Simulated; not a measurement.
Here is a crystal structure:

```xyz
8
Lattice="7.1874 0.0000 0.0000 0.0000 7.1874 0.0000 0.0000 0.0000 7.1874" Properties=species:S:1:pos:R:3 pbc="T T T"
Cs    0.0000    0.0000    0.0000
I     3.5937    0.0000    0.0000
Cs    0.0000    3.5937    3.5937
I     3.5937    3.5937    3.5937
Cs    3.5937    0.0000    3.5937
I     0.0000    0.0000    3.5937
Cs    3.5937    3.5937    0.0000
I     0.0000    3.5937    0.0000
```

**Give a crystallographic description of this input.**

Chemical formula CsI. The lattice is face-centred cubic and the space group Fm-3m (No. 225). It adopts the structure known as rock salt (NaCl type). In the cell are 4 Cs, 4 I, which makes 4 formula units. Each Cs has six I in an octahedral arrangement at 3.59 Å. Each I atom has six Cs in an octahedral arrangement at 3.59 Å around it. The bonds build a three-dimensional framework.

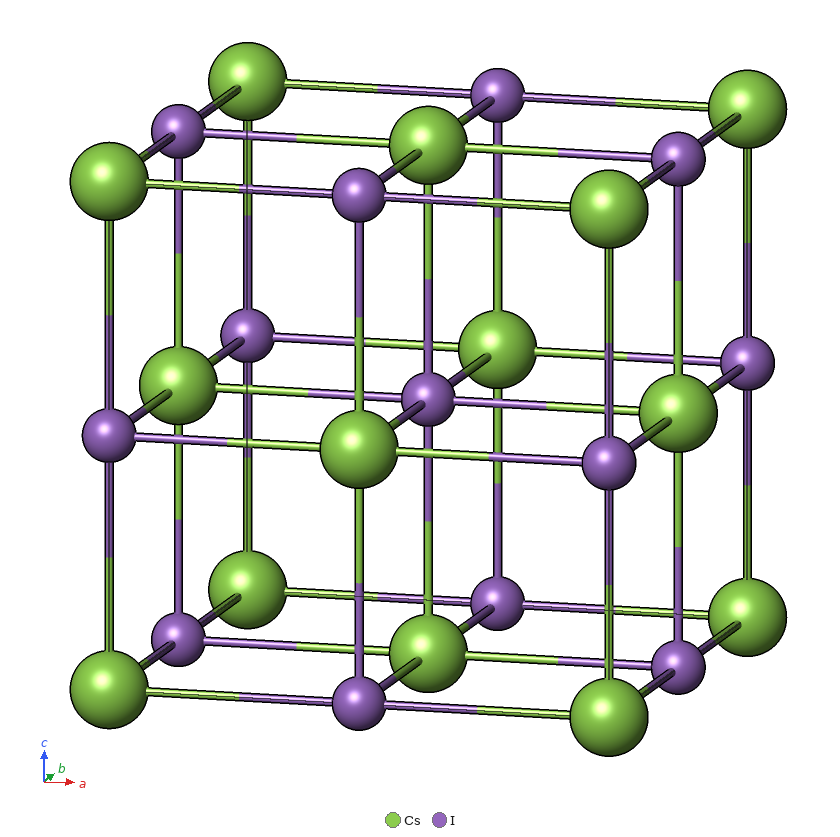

The image is a ball-and-stick drawing of a crystal, viewed slightly off an axis. The wireframe shows the conventional unit cell. Colours: caesium green, iodine purple.

The model was built from a structure listed in the Materials Project. It was relaxed with the program, DFT PBEsol, scalar-relativistic, plane waves, PAW under a constraint or pressure on the cell, so some stress remains.

Cost: the PBEsol cell relaxation behind this (2 atoms in its input) took 13 s of wall time on one thread (processor not recorded). The program was a development build.
